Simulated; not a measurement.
Ga₈AsP₆: several calculations on one system

**1. Relaxation**

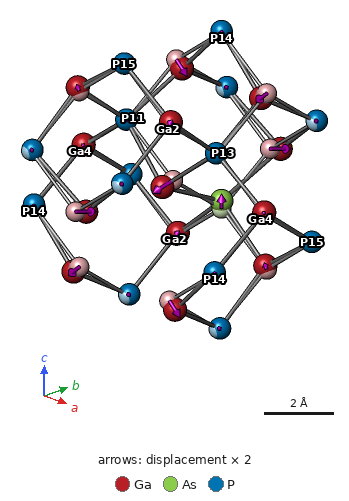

A relaxation of a defect cell of composition Ga8AsP6. The starting structure is drawn faded, the final one solid; purple arrows show the displacements, 2 times their true length.

The picture is a ball-and-stick view of the atoms within 5.0 Å of the atom that moves most (axes of the conventional cell (2 times the calculation's cell) (origin shifted)), seen from a free direction. Lengths and directions refer to the drawn axes.

Case: As after trading places with the vacancy, charge +0, atoms relaxed.

Method: DFT PBE, scalar-relativistic, plane waves, PAW. Set-up: plane-wave cutoff 420 eV; k-point mesh 2 × 2 × 2; occupations gaussian; smearing width 0.02 eV; no spin polarisation; atoms relaxed in a fixed cell; force threshold 0.02 eV/Å; at most 60 steps.

Atoms of which element are displaced furthest, and by how much?

Answer. Gallium: up to 0.43 Å, against 0.24 Å for arsenic.

What did the optimiser do to the structure, and how much energy did it gain?

Answer. The largest moves, 0.43 Å, are those of Ga atoms. By element the largest moves are Ga 0.43 Å, As 0.24 Å, P 0.07 Å. The cell doesn't change. Near-neighbour distances that change, for instance: As–Ga 2.384 → 2.581 Å, Ga–P 2.384 → 2.471 Å, Ga–P 2.384 → 2.333 Å, As–Ga 2.384 → 2.420 Å. Bond angles that change, for instance: Ga–As–Ga 109.5° → 133.0°, As–Ga–P 109.5° → 96.3°, P–Ga–P 109.5° → 119.3°. Over 9 geometry steps the energy falls by 0.315 eV per cell of the calculation. Largest force component: 0.57 eV/Å at the start, 0.012 eV/Å at the end. The run took 36 s on 4 threads of Arm Neoverse V1, with other jobs on the host, peak memory 1.1 GiB.

Limits of the set-up: the k-point mesh is coarse for a cell with partly filled bands; the periodic images lie only 7.8 Å apart, so the values are limited by the cell's size.

**2. Relaxation**

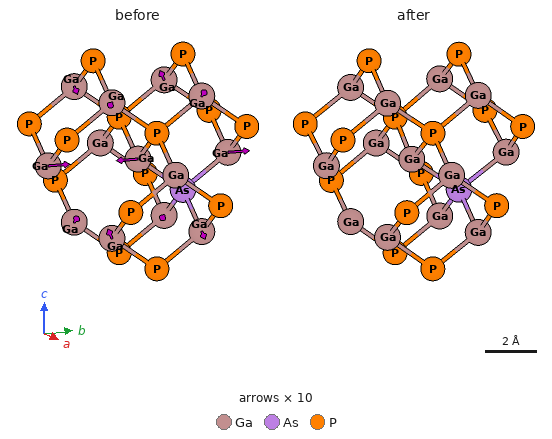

The structure of a defect cell of composition Ga8AsP6 before (left) and after (right) a relaxation, at one scale. The purple arrows give the displacements, 10 times their true length.

The picture is a ball-and-stick view of the atoms within 5.0 Å of the atom that moves most (axes of the conventional cell (2 times the calculation's cell)), seen slightly off an axis. Lengths and directions refer to the drawn axes.

Case: As on a P site beside a P vacancy, charge +0, atoms relaxed.

The calculation used an electronic-structure code, DFT PBE, scalar-relativistic, plane waves, PAW. (plane-wave cutoff 420 eV; k-point mesh 2 × 2 × 2; occupations gaussian; smearing width 0.02 eV; collinear spin; atoms relaxed in a fixed cell; force threshold 0.02 eV/Å; at most 60 steps)

### Summarise the run.

The energy falls by 0.125 eV per cell of the calculation in 2 accepted moves (3 points after the start). Largest force component: 0.56 eV/Å at the start, 0.019 eV/Å at the end. 1 step only repeated the SCF at the same geometry. The largest moves, 0.097 Å, are those of Ga atoms. By element the largest moves are Ga 0.097 Å, P 0.007 Å, As 0.006 Å. The cell doesn't change. Some distances before and after: As–Ga 2.384 → 2.461 Å, As–Ga 2.384 → 2.433 Å, Ga–P 2.384 → 2.401 Å, Ga–P 2.384 → 2.371 Å. Bond angles that change, for instance: Ga–P–Ga 109.5° → 112.8°, Ga–P–Ga 109.5° → 106.3°, As–Ga–P 109.5° → 106.6°. Cost: 38 s on 4 threads of Arm Neoverse V1, with other jobs on the host, peak memory 1.2 GiB.

Limits of the set-up: the k-point mesh is coarse for a cell with partly filled bands; the periodic images lie only 7.8 Å apart, so the values are limited by the cell's size.

**3. Path**

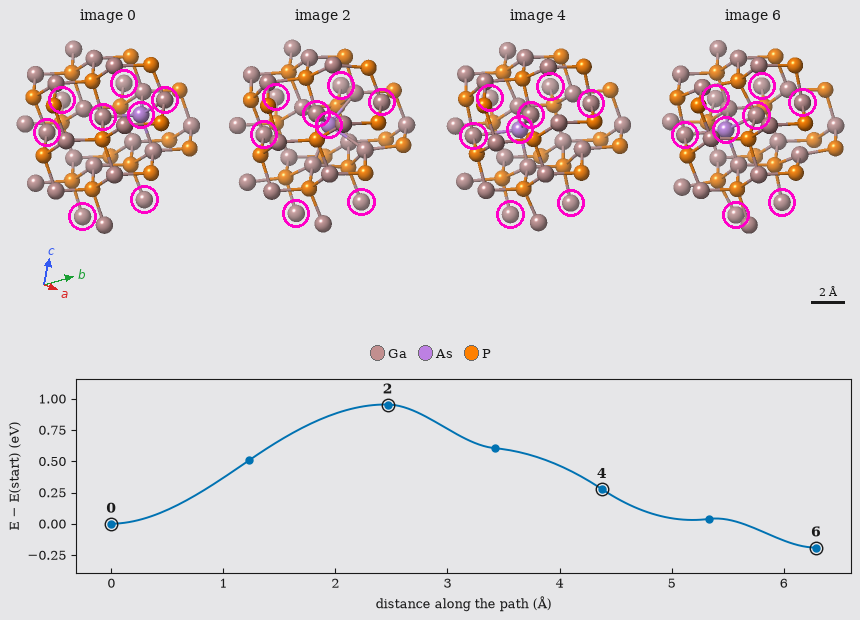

NEB run on a defect cell of composition Ga₈AsP₆ (15 atoms in the cell). Images are numbered from 0 (start) to 6 (end). Style: ball-and-stick. Shown: the atoms within 6.1 Å of the middle of the path, slightly off an axis. The atoms that move most are ringed. Bonds to atoms that aren't drawn are left out.

These are results of DFT PBE, scalar-relativistic, plane waves, PAW, not measurements. Settings: plane-wave cutoff 420 eV; k-point mesh 2 × 2 × 2; Gaussian smearing 0.02 eV; 5 movable images; climbing image.

What happens along the path, and what is the barrier?

Answer. The As atom travels furthest, 3.90 Å from end to end, along −b, on a path that bends up to 0.54 Å away from the straight line. At the highest image its nearest neighbour (Ga) is 2.40 Å away, against 2.43 Å at the start, and the surrounding atoms stand up to 0.66 Å off the mean of their end positions. Forward barrier 0.95 eV, backward barrier 1.14 eV, with image 2 at the top; the reaction energy is −0.19 eV. The band converged in 17 iterations, with a climbing image at the top.

Limits of the set-up: the k-point mesh is coarse for a cell with partly filled bands; the periodic images lie only 7.8 Å apart, so the values are limited by the cell's size.

Cost: 9.1 min on 4 threads of Arm Neoverse V1, on a shared host, peak memory 2 GiB.
